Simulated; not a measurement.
The input:

```
crystal:
  lattice:
    - [6.6683358952, 0.0, 0.0]
    - [0.0, 6.6683358952, 0.0]
    - [0.0, 0.0, 6.6683358952]
  atoms:
    - { symbol: Si, position: [0.0, 0.0, 0.0] }
    - { symbol: Si, position: [0.5, 0.5, 0.5] }
    - { symbol: C, position: [0.75, 0.75, 0.75] }
    - { symbol: C, position: [0.75, 0.25, 0.25] }
    - { symbol: C, position: [0.25, 0.25, 0.75] }
    - { symbol: C, position: [0.25, 0.75, 0.25] }
    - { symbol: "N", position: [0.8544825764, 0.8544825764, 0.8544825764] }
    - { symbol: "N", position: [0.6455174236, 0.3544825764, 0.3544825764] }
    - { symbol: "N", position: [0.1455174236, 0.1455174236, 0.8544825764] }
    - { symbol: "N", position: [0.3544825764, 0.6455174236, 0.3544825764] }
    - { symbol: "N", position: [0.8544825764, 0.1455174236, 0.1455174236] }
    - { symbol: "N", position: [0.6455174236, 0.6455174236, 0.6455174236] }
    - { symbol: "N", position: [0.1455174236, 0.8544825764, 0.1455174236] }
    - { symbol: "N", position: [0.3544825764, 0.3544825764, 0.6455174236] }
basis:
  ecutwfc: 420
kpoints:
  mp_grid: { grid: [4, 4, 4] }
hamiltonian:
  xc: pbesol
scf:
  occupations: { method: gaussian, width: 0.01 }
  n_extra_bands: 56
output:
  eigenvalues: true
  optics: { e_range: [0, 14], sigma: 0.1, nscf_kmesh: { grid: [6, 6, 6] } }
checkpoint:
  read: start.run
  write: ck
  compress: false
  write_wavefunctions: false
  write_every: 100000
```

Run as:
```bash
dft run input.yaml --threads 4 --pin off --max-ram 12288MiB --backend cpu --events-out ev --progress --plain --runs-dir out
```

What does the optical spectrum look like?

The smallest direct gap is 4.25 eV; the absorption coefficient reaches a twentieth of its peak at about 4.4 eV. The most prominent peaks of the absorption coefficient lie at 5.0 eV (10), 6.0 eV (8.8) and 13.0 eV (8.3), heights in 10⁵ cm⁻¹. All three diagonal components agree, so the response is isotropic. It doesn't absorb visible light: direct transitions start above 3.2 eV, in the ultraviolet.

Independent particles: no excitons or local fields.

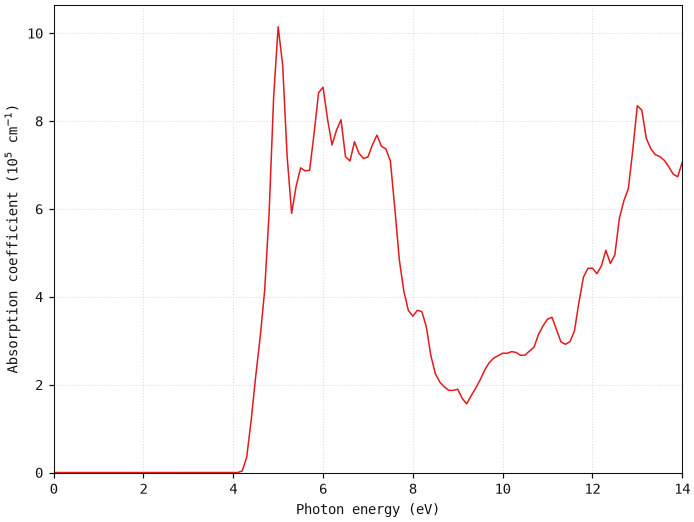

Optical absorption coefficient from interband transitions, 6×6×6 mesh, 0.1 eV broadening.

Cost: the PBEsol single point behind this (14 atoms in its input) took 1.9 min of wall time on 4 threads of Arm Neoverse N1, with a peak memory of 2.2 GiB. The host was shared with other jobs. The program was a development build.
